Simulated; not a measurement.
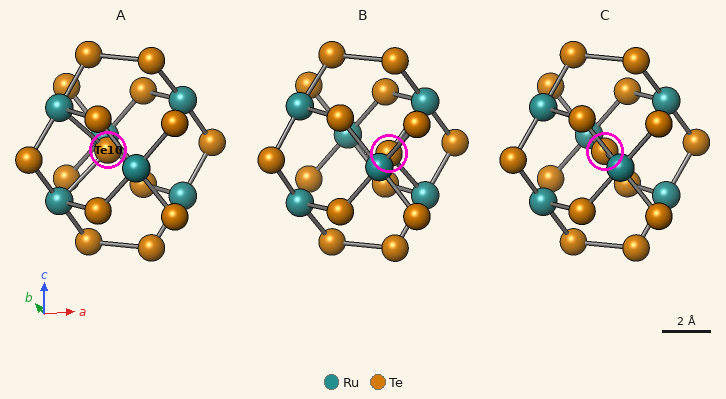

3 geometries from a converged minimum-energy path of a defect cell of composition Te$_{15}$Ru$_{8}$ with a Te vacancy (23 atoms in the cell), shuffled. The picture is a ball-and-stick view of the atoms within 4.8 Å of the middle of the path, seen slightly off an axis. The moving atom is ringed, with any periodic copies. Bonds to atoms that aren't drawn are left out.

All numbers below come from DFT, PAW plane waves, PBE. Run with plane-wave cutoff 420 eV; k-point mesh 2 × 2 × 2; Fermi-Dirac smearing 0.1 eV; 3 movable images; climbing image; force threshold 0.1 eV/Å; iteration limit 40.

Which of them lies highest in energy?

C. In order along the path, whose images run from 0 to 4: A (image 1, +0.40 eV), C (image 2, +0.98 eV), B (image 4, 0.00 eV). It is a vacancy jump: a nearby atom moves into the empty site and leaves its own site empty. A Te atom travels furthest, 2.39 Å from end to end, along [1 −1 0], on a straight line. At the highest image its nearest neighbour (Ru) is 3.22 Å away, against 2.61 Å at the start, and the surrounding atoms stand up to 0.07 Å off the mean of their end positions.

Limits of the set-up: the k-point mesh may be coarse for a cell with partly filled bands; the periodic images lie only 6.4 Å apart, so the values are limited by the cell's size.

The run behind this (23 atoms in its input) needed 10 min of wall time on 4 threads of Arm Neoverse V2, with a peak memory of 4.2 GiB. The command was `dft run input.yaml --threads 4 --pin off --max-ram 8192MiB --backend cpu --events-out ev --progress --plain --runs-dir out`. The host was shared, and the program was a development build.
